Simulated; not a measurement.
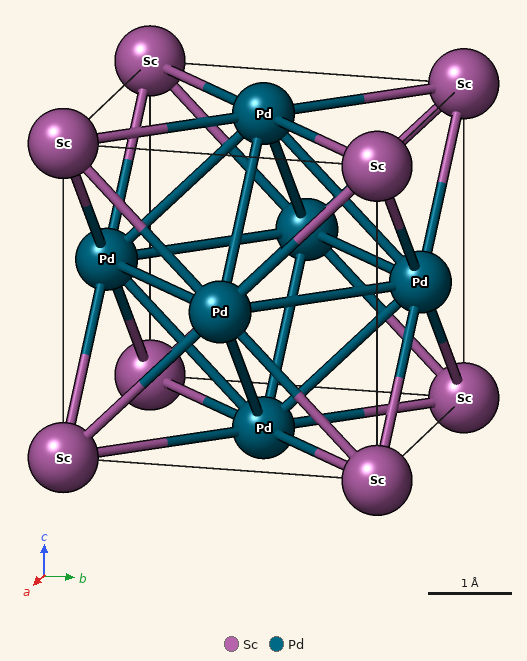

Normal modes of solid ScPd$_{3}$, at the zone centre. A ball-and-stick model of the cell of the calculation, seen slightly off an axis.

Method: DFT PBEsol, scalar-relativistic, plane waves, PAW.

Input file:
```yaml
crystal:
  lattice:
    - [3.9430629062, 0.0, 0.0]
    - [0.0, 3.9430629062, 0.0]
    - [0.0, 0.0, 3.9430629062]
  atoms:
    - { symbol: Sc, position: [0.0, 0.0, 0.0] }
    - { symbol: Pd, position: [0.0, 0.5, 0.5] }
    - { symbol: Pd, position: [0.5, 0.0, 0.5] }
    - { symbol: Pd, position: [0.5, 0.5, 0.0] }
basis:
  ecutwfc: 420
kpoints:
  mp_grid: { grid: [10, 10, 10] }
hamiltonian:
  xc: pbesol
scf:
  occupations: { method: fermi_dirac, width: 0.15 }
output:
  eigenvalues: true
phonons:
  method: dfpt
  eigenvectors: true
```

Run as
```bash
dft run input.yaml --threads 1 --pin off --max-ram 3072MiB --backend cpu --events-out ev --progress --plain --runs-dir out
```

The frequencies depend somewhat on the k-mesh and the smearing.

Question: List the optical modes.

Answer: The calculation's cell holds 4 atoms, so there are 9 optical modes, in 3 levels. The optical modes span T₂u + 2T₁u. No level is unstable.

```tsv
level	symmetry	frequency (cm⁻¹)	activity
1	T₂u	141	silent
2	T₁u	167	infrared-active
3	T₁u	215	infrared-active
```

The crystal is a metal, so free carriers screen the infrared response.

The modes drawn as arrows (one member of each degenerate set):

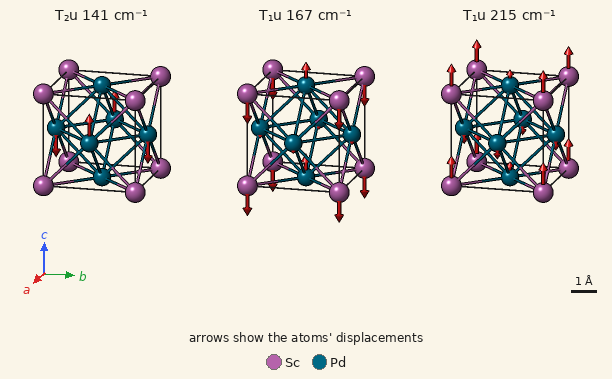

Timing: a run of the PBEsol phonon calculation behind this took 4.2 min of wall time on one thread of Arm Neoverse V1, with a peak memory of 1.6 GiB. The host was shared, and the program was a development build.
